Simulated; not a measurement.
Cell and atoms:

```yaml
crystal:
  lattice:
    - [3.08863, 0.00000, 0.00000]
    - [-1.54432, 2.67483, 0.00000]
    - [0.00000, 0.00000, 15.38115]
  atoms:
    - { symbol: Al, position: [0.33333, 0.66667, 0.06145] }
    - { symbol: Al, position: [0.00000, 0.00000, 0.88124] }
    - { symbol: Al, position: [0.66667, 0.33333, 0.22541] }
    - { symbol: Al, position: [0.33333, 0.66667, 0.55332] }
    - { symbol: Al, position: [0.00000, 0.00000, 0.38937] }
    - { symbol: Al, position: [0.66667, 0.33333, 0.71728] }
    - { symbol: N, position: [0.33333, 0.66667, 0.43036] }
    - { symbol: N, position: [0.00000, 0.00000, 0.26640] }
    - { symbol: N, position: [0.66667, 0.33333, 0.59431] }
    - { symbol: N, position: [0.33333, 0.66667, 0.92223] }
    - { symbol: N, position: [0.00000, 0.00000, 0.75827] }
    - { symbol: N, position: [0.66667, 0.33333, 0.10244] }
```

What would you see if this were drawn?

It has the composition AlN. The lattice is primitive hexagonal and the space group P3m1 (No. 156). It has 12 atoms to the cell (6 Al, 6 N). Al is coordinated by four N in a distorted tetrahedral arrangement at 1.89 to 2.14 Å. The N atoms are each bonded to four Al in a distorted tetrahedral arrangement at 1.89 to 2.14 Å. The bonds build a three-dimensional framework.

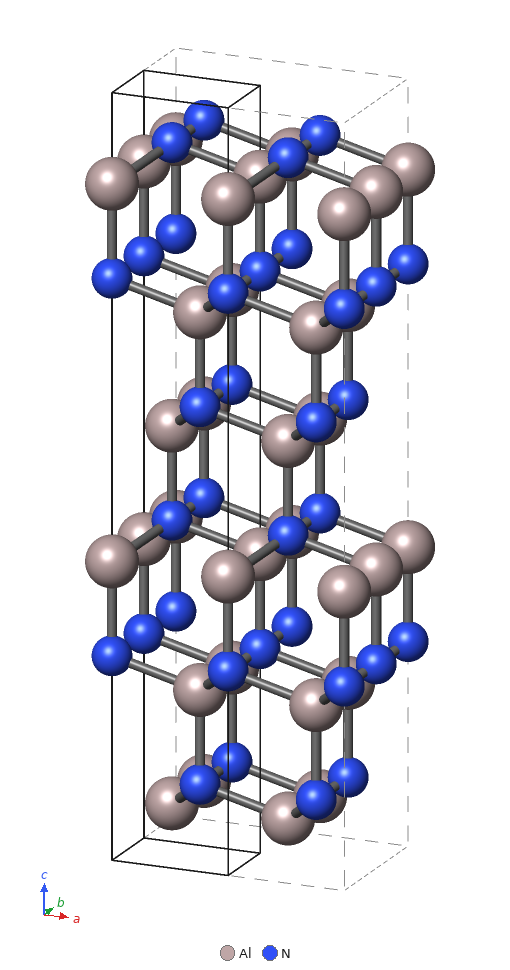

The crystal in a ball-and-stick representation, seen slightly off an axis. A 2×2×1 array of cells is drawn; the conventional unit cell has the solid edges.

The cell started as a structure listed in the Materials Project. The crystal was then opened or pressed together across a cut. The program was used for an electronic-structure calculation on it.

At this level of theory the run's own cell isn't at rest (forces up to 2.0 eV/Å), so its distances can differ from those at equilibrium, the more so the softer the solid.

Run time: the r2SCAN single point behind this (12 atoms in its input) took 2.9 s of wall time on 2 threads of AMD EPYC 9R45 (Zen 5), with a peak memory of 0.68 GiB. The command was `dft run input.yaml --threads 2 --pin off --max-ram 5120MiB --backend cpu --events-out ev --progress --plain --runs-dir out`. The host was shared, and the program was a development build.
